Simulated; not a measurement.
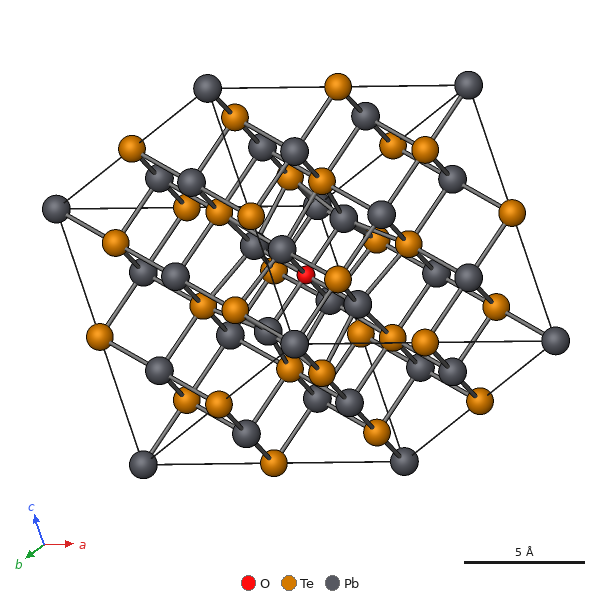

Crystal structure, ball-and-stick style, seen from a general direction. Lines trace the edges of the supercell. The host is TePb, in a cell of 32 sites, and the cell is neutral.

How does this supercell depart from the perfect host?

Answer. Oxygen on a tellurium site (a substitutional impurity). It is bonded to six Pb in an octahedral arrangement at about 2.9 Å.

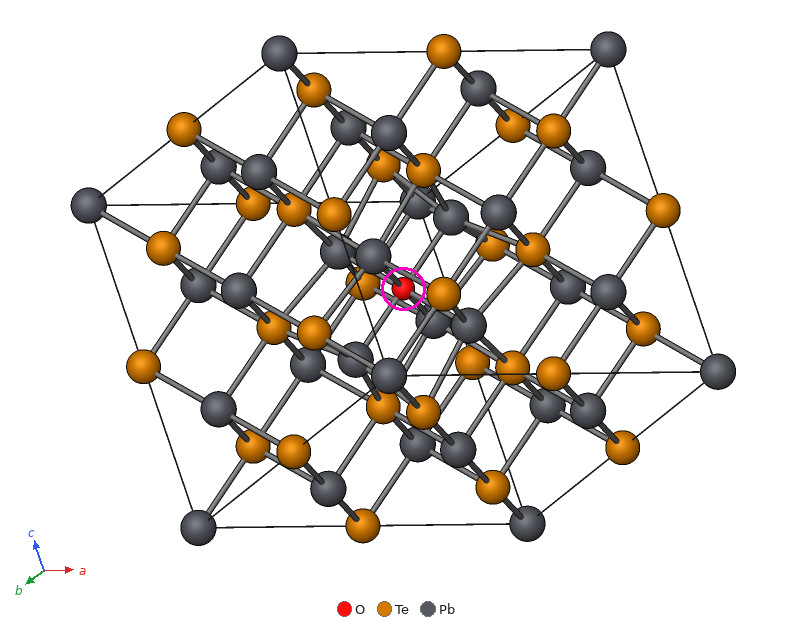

The same cell with a ring at the defect's site.

The atoms were relaxed in the host's cell with DFT PBE, scalar-relativistic, plane waves, PAW.

The PBE relaxation behind this (32 atoms in its input) took 44 s on 8 threads of Arm Neoverse V1, with a peak memory of 3.2 GiB. The machine was shared with other jobs. The program was a development build.
